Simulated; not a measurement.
Read the following structure.

```
In Se
1.0
     3.91445    0.00000    0.00000
    -1.95722    3.39001    0.00000
     0.00000    0.00000    9.23379
In Se
2 3
Cartesian
  1.9572 1.1300 7.4066
  0.0000 2.2600 1.8272
  0.0000 0.0000 0.0000
  1.9572 1.1300 3.1588
  0.0000 2.2600 6.0750
```

What crystal do these data define?

Its composition is In2Se3. Space group P-3m1 (No. 164), lattice primitive hexagonal. Counting shared atoms by their share gives 2 In, 3 Se, or 5 atoms. Each In atom has six Se in a distorted octahedral arrangement at 2.62 to 2.91 Å around it. Se takes two kinds of site: 1a with six In in a distorted octahedral arrangement at 2.91 Å; 2d with three In in a trigonal pyramidal arrangement at 2.62 Å. The bonds build In2Se3 layers parallel to (001).

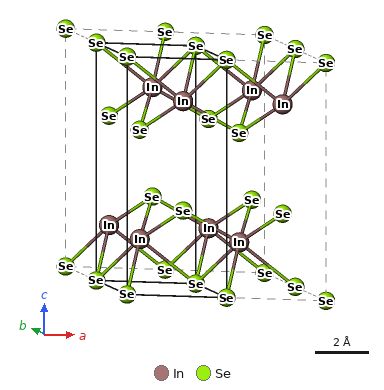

A ball-and-stick rendering, viewed slightly off an axis. 2×2×1 cells are drawn; the solid outline is the conventional unit cell.

The structure comes from a structure listed in the Materials Project. A relaxation with the program, DFT LDA, scalar-relativistic, plane waves, PAW gave the geometry drawn.

The LDA cell relaxation behind this (5 atoms in its input) took 7.3 min of wall time on one thread of Intel Xeon at 2.7 GHz, with a peak memory of 1 GiB. The command was `dft run input.yaml --threads 1 --pin off --max-ram 2560MiB --backend cpu --events-out ev --progress --plain --runs-dir out`. The host was shared, and the program was a development build.
